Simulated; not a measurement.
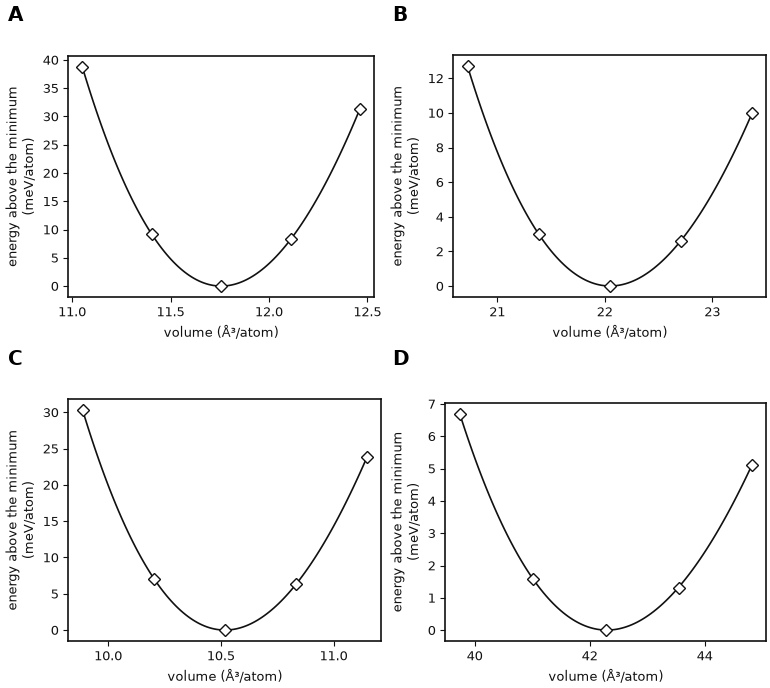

Each panel shows the energy above the minimum against volume for one of these solids: CoPtO₂, R-3m (No. 166); CsBr, Pm-3m (No. 221); Ga₃Sb, I4/mmm (No. 139); HfN, Fm-3m (No. 225).

Calculation: third-order Birch-Murnaghan fit to density functional energies at scaled volumes of the given relaxed cell, shape and atoms relaxed at each volume (as far as symmetry leaves them free); energies count from the fitted minimum; plane waves with PAW datasets, Γ-centred k mesh. Level: PBE, no spin polarisation.

Q: Match the panels to the solids.

A: A is HfN (energy above the minimum from 0.0 meV/atom to 38.7 meV/atom, V0 11.76 Å³/atom, B0 263 GPa); B is Ga₃Sb (energy above the minimum from 0.0 meV/atom to 12.7 meV/atom, V0 22.05 Å³/atom, B0 45.3 GPa); C is CoPtO₂ (energy above the minimum from 0.0 meV/atom to 30.3 meV/atom, V0 10.52 Å³/atom, B0 227 GPa); D is CsBr (energy above the minimum from 0.0 meV/atom to 6.7 meV/atom, V0 42.3 Å³/atom, B0 12.2 GPa).

For CoPtO₂, limits of the calculation: no spin polarisation, a magnetic state may lie lower.

For HfN, limits of the calculation: no spin polarisation, a magnetic state may lie lower.

Run times: 20 of the runs behind this (inputs of 2 to 4 atoms) took 1.4 s to 6.1 min of wall time each (median 30 s), on one thread of various AMD EPYC, Arm Neoverse and Intel Xeon processors. The hosts were shared with other jobs. The program was a development build.
